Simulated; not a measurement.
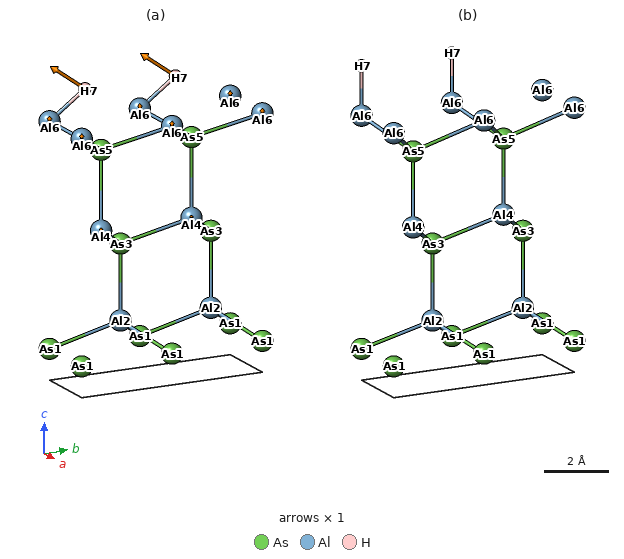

The structure of a slab of composition Al3As3H (cut from the F-43m phase) before (left) and after (right) a constrained relaxation, at one scale. The orange arrows give the displacements, at their true length.

The picture is a ball-and-stick view of the 1 × 2 repeat of the cell, outlined in the plane, without the vacuum, seen slightly off an axis.

Case: H put at a bridge As-As site. The slab is the (1 1 1) face of AlAs with H on it. 3 atoms are held fixed.

All numbers below come from an electronic-structure code, DFT PBEsol, scalar-relativistic, plane waves, PAW.

Input
```yaml
crystal:
  lattice:
    - [4.012545656, 0.0, 0.0]
    - [-2.006272828, 3.474966472, 0.0]
    - [0.0, 0.0, 26.3715170702]
  atoms:
    - { symbol: As, position: [0.0, 0.0, 0.3223174448] }
    - { symbol: Al, position: [0.3333333333, 0.6666666667, 0.3533758573] }
    - { symbol: As, position: [0.3333333333, 0.6666666667, 0.4465510944] }
    - { symbol: Al, position: [0.6666666667, 0.3333333333, 0.4744244183] }
    - { symbol: As, position: [0.6666666667, 0.3333333333, 0.5721729261] }
    - { symbol: Al, position: [0.0, 0.0, 0.5976709993] }
    - { symbol: H, position: [0.1666666667, 0.3333333333, 0.6355906987], spin: 1.0 }
basis:
  ecutwfc: 420
kpoints:
  mp_grid: { grid: [9, 9, 1] }
hamiltonian:
  xc: pbesol
scf:
  occupations: { method: gaussian, width: 0.05 }
output:
  forces: true
  eigenvalues: true
  populations: true
  write_density: true
  write_potential: true
  elf: true
  volumetric_format: npy
magnetization:
  spin_polarized: true
relax:
  adjacent_minimum: "off"
  f_tol: 0.03
  max_steps: 70
  constraints: [{ sites: [0, 1, 2] }]
efield:
  axis: 3
  dipole_correction: true
  ramp_width: 0.04
```

Launched with:
```bash
dft run input.yaml --threads 2 --pin off --max-ram 5120MiB --backend cpu --events-out ev --progress --plain --runs-dir out
```

> Summarise the run.

Over 9 accepted moves (10 points after the start) the energy falls by 0.912 eV per cell of the calculation. Largest force component left free by the constraints: 1.8 eV/Å at the start, 0.0046 eV/Å at the end. 1 step only repeated the SCF at the same geometry. The largest move is that of H7, 1.39 Å at 56° to the normal (+c side). Largest moves by element: H 1.39 Å, Al 0.18 Å, As 0.05 Å. The cell doesn't change. Near-neighbour distances that change, for instance: Al4–As5 2.578 → 2.425 Å, As5–Al6 2.412 → 2.486 Å, Al6–H7 1.530 → 1.593 Å, As3–Al4 2.430 → 2.464 Å. Among the angles between lasting bonds that change: As5–Al6–H7 155.4° → 111.2°, As5–Al6–H7 79.6° → 111.3°, Al4–As5–Al6 106.2° → 111.3°. The run took 7.5 min on 2 threads of Intel(R) Xeon(R) Platinum 8259CL CPU @ 2.50GHz (Skylake/Cascade Lake), with other jobs on the host, peak memory 1.1 GiB.

Limits of the set-up: the periodic images lie only 4.0 Å apart, so the values are limited by the cell's size.
